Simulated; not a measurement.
The structure in question:

```cif
data_structure
_symmetry_space_group_name_H-M 'P 1'
_symmetry_Int_Tables_number 1
_cell_length_a 6.4377
_cell_length_b 3.7166
_cell_length_c 5.8300
_cell_angle_alpha 90.000
_cell_angle_beta 91.146
_cell_angle_gamma 90.000
_cell_volume 139.46
loop_
_atom_site_label
_atom_site_type_symbol
_atom_site_fract_x
_atom_site_fract_y
_atom_site_fract_z
_atom_site_occupancy
Pt1 Pt 0.00000 0.00000 0.00000 1
Se1 Se 0.33333 0.00000 0.77503 1
Se2 Se 0.16667 0.50000 0.22497 1
Pt2 Pt 0.50000 0.50000 0.00000 1
Se3 Se 0.83333 0.50000 0.77503 1
Se4 Se 0.66667 0.00000 0.22497 1
```

Question: Describe what this structure looks like.

Answer: Chemical formula PtSe$_{2}$. The structure has C2/m (No. 12) symmetry and a base-centred monoclinic lattice. With Z = 2, the cell contains 2 Pt, 4 Se. The polyhedra are PtSe6 octahedra; they share edges. Pt is coordinated by six Se in a distorted octahedral arrangement at 2.50 to 2.54 Å. The coordination shell of Se holds three Pt in a trigonal pyramidal arrangement at 2.50 to 2.54 Å. The contacts within bonding distance build PtSe2 layers parallel to (001).

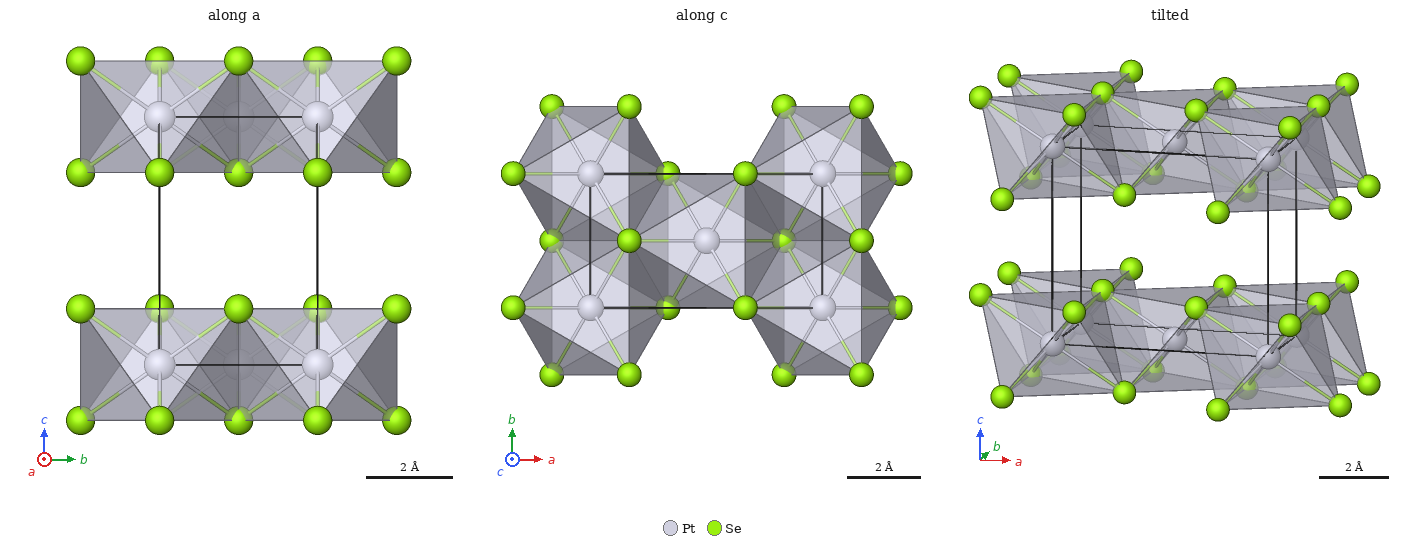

A polyhedral picture of a crystal structure, seen along the a axis, along the c axis and slightly off an axis. The conventional unit cell is outlined; an atom on or near a face, edge or corner is repeated at each equivalent position. Some atoms of the next cells are drawn as well.

It goes back to a structure as deposited in the Crystallography Open Database. The cell was then strained or its atoms displaced on purpose. The program was used for an electronic-structure calculation on it.

Timing: the r2SCAN single point behind this (3 atoms in its input) needed 5.4 s (wall time) on 4 threads of Arm Neoverse V1, with a peak memory of 0.64 GiB. Launch command: `dft run input.yaml --threads 4 --pin off --max-ram 7168MiB --backend cpu --events-out ev --progress --plain --runs-dir out`. The host was shared, so the time is rough. The program was a development build.
